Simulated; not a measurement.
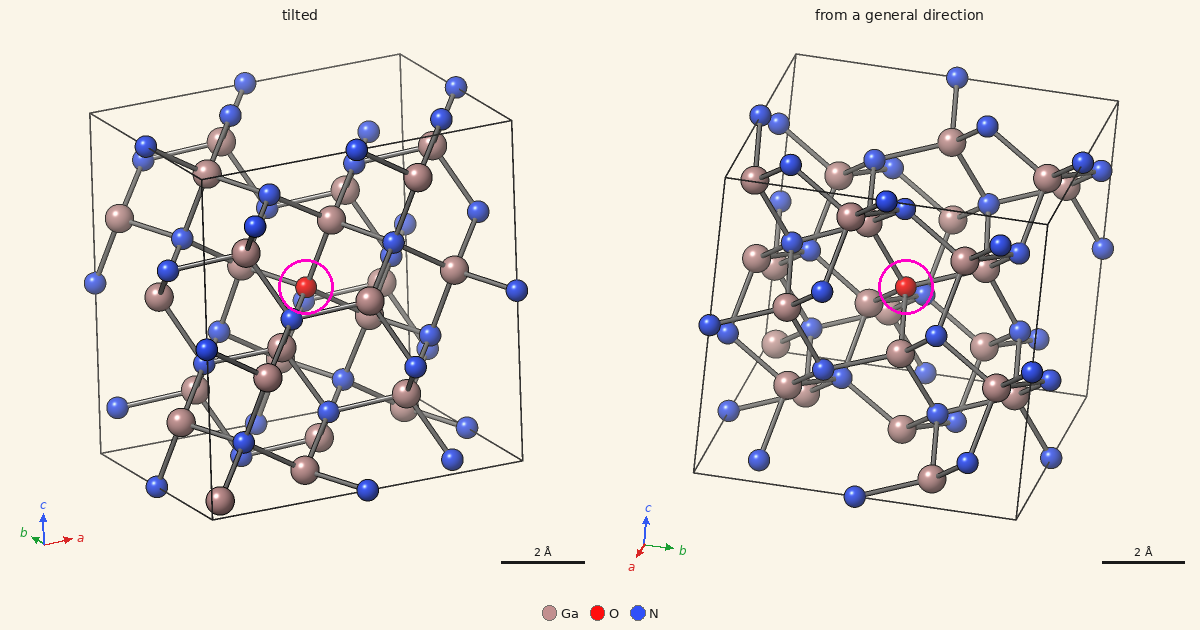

This ball-and-stick model is shown slightly off an axis and from a general direction. The wireframe shows the supercell. The host is GaN, in a cell of 48 sites, and the cell carries a charge of -1. A ring marks the defect's site.

> How does this supercell depart from the perfect host?

Oxygen on a nitrogen site (a substitutional impurity). It is bonded to four Ga in a tetrahedral arrangement at about 2.0 Å.

The atoms were relaxed in the host's cell with DFT PBE, scalar-relativistic, plane waves, PAW.

Timing: the PBE relaxation behind this (48 atoms in its input) took 98 s of wall time on 4 threads (processor not recorded). The program was a development build.
